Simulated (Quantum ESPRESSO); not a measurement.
# A series of single points on PtSe2

System: PtSe2 (3 atoms in the cell).
Method: Kohn-Sham DFT of a periodic cell, r2SCAN, SG15 PBE 1.2, no spin polarisation (Quantum ESPRESSO 7.5).

The 7 runs differ only in the geometry, by an even scaling of the cell at fixed fractional positions. The structure derives from an entry of the Crystallography Open Database.

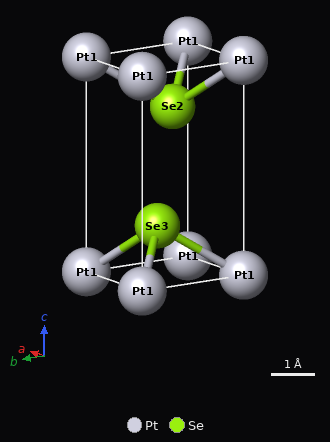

Figure 1. The structure of run 4 (ball-and-stick view of the cell of the calculation, seen at an oblique angle; atoms are numbered from 1 in the order of the input). An atom can appear more than once, as a periodic image.

### Input of run 4
```
&CONTROL
  calculation = 'scf'
  prefix = 'pwscf'
  outdir = './tmp'
  pseudo_dir = './pseudo'
  tprnfor = .true.
  tstress = .true.
  disk_io = 'nowf'
/
&SYSTEM
  ibrav = 0
  nat = 3
  ntyp = 2
  ecutwfc = 70
  nbnd = 22
  input_dft = 'r2scan'
  occupations = 'smearing'
  smearing = 'fd'
  degauss = 0.00367493
  nosym = .true.
  nr1 = 48
  nr2 = 48
  nr3 = 60
/
&ELECTRONS
  conv_thr = 1d-08
  electron_maxstep = 120
  mixing_beta = 0.5
/
ATOMIC_SPECIES
Pt   195.0840 Pt_ONCV_PBE-1.2.upf
Se    78.9710 Se_ONCV_PBE-1.2.upf
CELL_PARAMETERS angstrom
   3.7240000000    0.0000000000    0.0000000000
  -1.8620000000    3.2250786037    0.0000000000
   0.0000000000    0.0000000000    5.0620000000
ATOMIC_POSITIONS crystal
Pt     0.0000000000    0.0000000000    0.0000000000
Se     0.6666666667    0.3333333333    0.7500000000
Se     0.3333333333    0.6666666667    0.2500000000
K_POINTS automatic
7 7 4 0 0 0
```

Command:
```bash
OMP_NUM_THREADS=1 mpirun -n 2 pw.x -nk 2 -in pw.in > pw.out
```

Run 5 differs from it as follows:
```diff
-   3.7240000000    0.0000000000    0.0000000000
-  -1.8620000000    3.2250786037    0.0000000000
-   0.0000000000    0.0000000000    5.0620000000
+   3.7486629704    0.0000000000    0.0000000000
+  -1.8743314852    3.2464373626    0.0000000000
+   0.0000000000    0.0000000000    5.0955241558
```

### Results, with one run withheld

```csv
run,volume per atom (Å³),"free energy per atom, from the lowest run given (meV)",pressure (GPa)
1,19.049,90.96,15.77
2,19.455,55.97,11.86
3,19.860,30.32,8.38
4,20.265,13.02,5.26
5,20.671,?,?
6,21.076,0.00,−0.01
7,21.481,2.78,−2.23
```

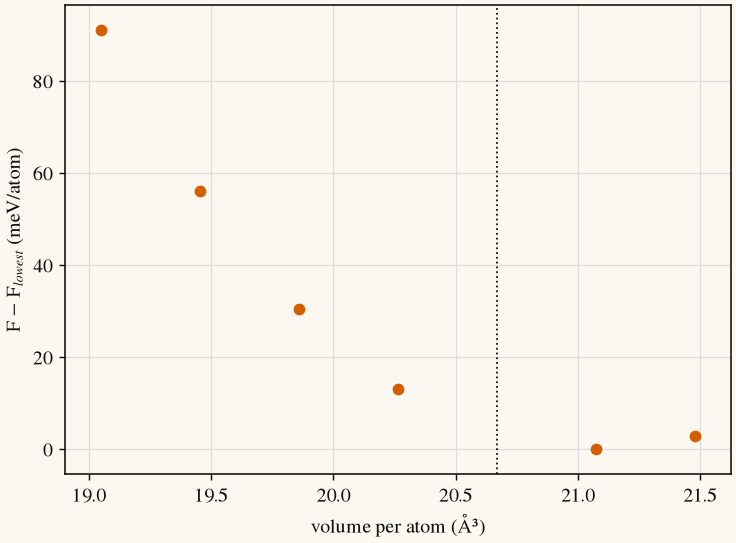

Figure 2. Free energy per atom of the runs given; the dotted line marks run 5.

Fit the runs given and predict run 5.

A cubic polynomial in V^(−2/3) (the Birch–Murnaghan form), fitted to the 6 runs given, misses them by at most 0.02 meV per atom. With x = V^(−2/3) − 0.13497 Å⁻², it reads F = 16.496 + 8446.7 x + 1.0916e+06 x² + 2.8767e+06 x³ (meV per atom). At run 5 it gives 3.16 meV per atom, and the run itself gives 3.18. The slope of the fit gives a pressure −dF/dV of 2.52 GPa there, and the run prints 2.48 GPa. The fit has its minimum at 21.081 Å³ per atom, where V d²F/dV² gives 123 GPa. Cell shape and fractional positions are held, so this is the stiffness under even scaling; the relaxed bulk modulus wasn't computed and can be far lower in a crystal of layers, chains or molecules like this one.

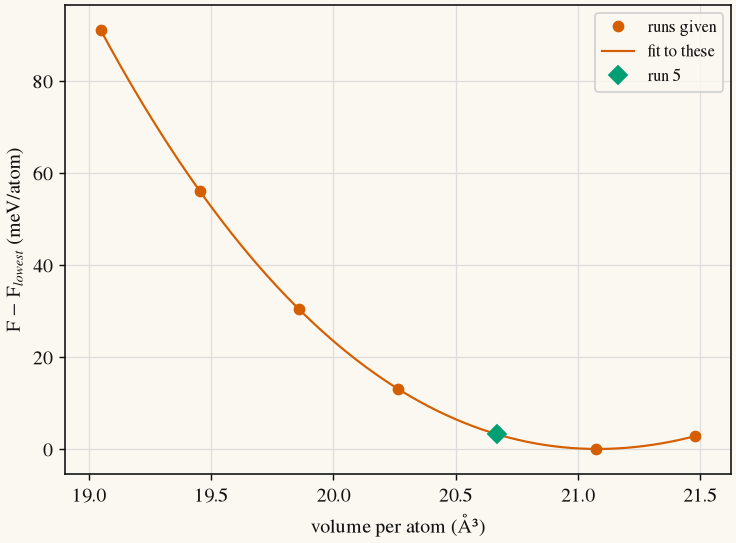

Figure 3. The fit and the withheld run.

### Some lines of the output (run 5)
```
[...]
     total energy              =    -280.45819982 Ry
     total energy              =    -280.53026095 Ry
     total energy              =    -280.53272193 Ry
     total energy              =    -280.53411749 Ry
     total energy              =    -280.53454648 Ry
     total energy              =    -280.53456897 Ry
     total energy              =    -280.53457023 Ry
     total energy              =    -280.53457042 Ry
     total energy              =    -280.53457044 Ry
     the Fermi energy is    10.8961 ev
!    total energy              =    -280.53457044 Ry
     The total energy is F=E-TS. E is the sum of the following terms:
     Computing stress (Cartesian axis) and pressure
          total   stress  (Ry/bohr**3)                   (kbar)     P=       24.76
```

Notes: Further notes kept with the run: potentials made for another functional. Points of doubt noted for this run: potentials made for another functional. Spin–orbit coupling is left out, which matters for Pt.

Time and hardware: 7 timed runs behind this (r2SCAN single point; inputs of 3 atoms) took 4.8 to 5.6 min of wall time each (median 4.9 min), on 2 MPI ranks of Arm Neoverse V2. The hosts were shared with other jobs.
